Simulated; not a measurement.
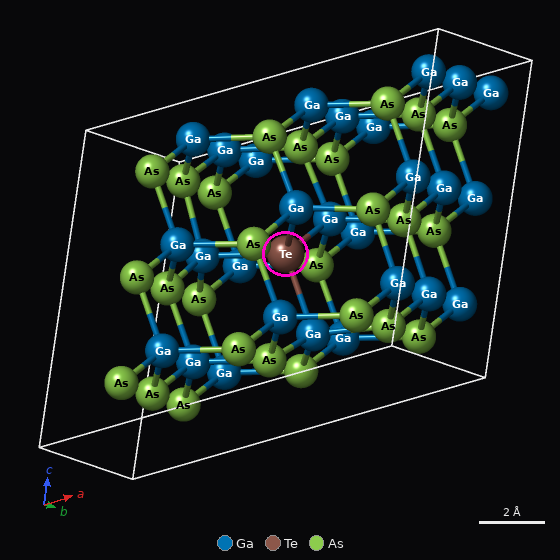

The structure above is drawn in ball-and-stick style and viewed from a general direction. The box is the supercell; atoms on or close to its faces, edges and corners are drawn wherever they repeat. The host is GaAs, in a cell of 54 sites, and the cell is neutral. A ring marks the defect's site.

Which defect is modelled here, and what are its neighbours?

Answer. Tellurium on an arsenic site (a substitutional impurity). It is bonded to four Ga in a tetrahedral arrangement at about 2.6 Å.

Calculation details: unnamed code, DFT LDA, scalar-relativistic, plane waves, PAW; 420 eV cutoff, a 2×2×2 mesh of k-points, Gaussian smearing of 0.02 eV, collinear spins.

Is there a net spin in the supercell?

Answer. No net moment in this solution.

The atoms were relaxed in the host's cell with DFT LDA, scalar-relativistic, plane waves, PAW.

The LDA relaxation behind this (54 atoms in its input) took 21 min of wall time on 8 threads of Intel Xeon at 2.5 GHz (Skylake/Cascade Lake), with a peak memory of 15 GiB. The machine was shared, so the time is rough. The program was a development build.
